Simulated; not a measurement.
System: TlBr.

The calculation's input:

```
crystal:
  lattice:
    - [7.00284448, 0.0, 0.0]
    - [0.0, 7.00284448, 0.0]
    - [0.0, 0.0, 7.00284448]
  atoms:
    - { symbol: Tl, position: [0.0, 0.0, 0.0] }
    - { symbol: Tl, position: [0.0, 0.5, 0.5] }
    - { symbol: Tl, position: [0.5, 0.0, 0.5] }
    - { symbol: Tl, position: [0.5, 0.5, 0.0] }
    - { symbol: Br, position: [0.5, 0.0, 0.0] }
    - { symbol: Br, position: [0.0, 0.5, 0.0] }
    - { symbol: Br, position: [0.0, 0.0, 0.5] }
    - { symbol: Br, position: [0.5, 0.5, 0.5] }
hamiltonian:
  xc: blyp
  pseudopotentials: { kind: paw }
kpoints:
  mp_grid: { grid: [4, 4, 4] }
scf:
  occupations: { method: gaussian, width: 0.1 }
output:
  forces: true
  stress: true
  eigenvalues: true
  write_density: true
  write_potential: true
  elf: true
  volumetric_format: npy
```

Launched as:

```sh
dft run input.yaml --threads 4 --pin off --max-ram 11264MiB --backend cpu --events-out ev --progress --plain --runs-dir out
```

Below, planes, directions and counts refer to the conventional cell (a = 7.00 Å, b = 7.00 Å, c = 7.00 Å, α = 90.00°, β = 90.00°, γ = 90.00°).

Space group Fm-3m; a cell that goes back to a database of computed crystals (as listed there, or changed since), not necessarily the ambient phase.

The calculation used Kohn-Sham DFT of a periodic cell, BLYP, built-in PAW.

What will maps of the valence pseudo-density and electron localisation function show?

Answer. Tl–Br (3.50 Å): the density is about 0.09 e/Å³ at the midpoint; the ELF is about 0.10 at the midpoint (no shared electron pair shows on this line).

Does the calculation make it a metal, or give it a gap?

Answer. It is gapped, with a Kohn–Sham gap of 2.6 eV at the computed k-points, an upper bound to the gap of this method.

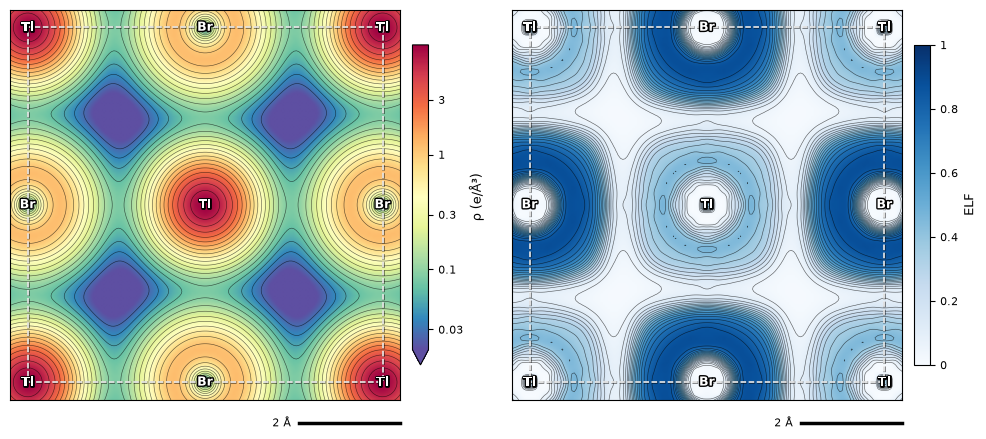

Computed valence pseudo-density and electron localisation function on the (100) plane of the conventional cell, in this order. 

The density is the valence pseudo-density of a PAW calculation; it isn't the true density close to the nuclei.

The run behind this (8 atoms in its input) took 2.8 s on 4 threads of Arm Neoverse V2, with a peak memory of 0.75 GiB. The host was shared, and the program was a development build.
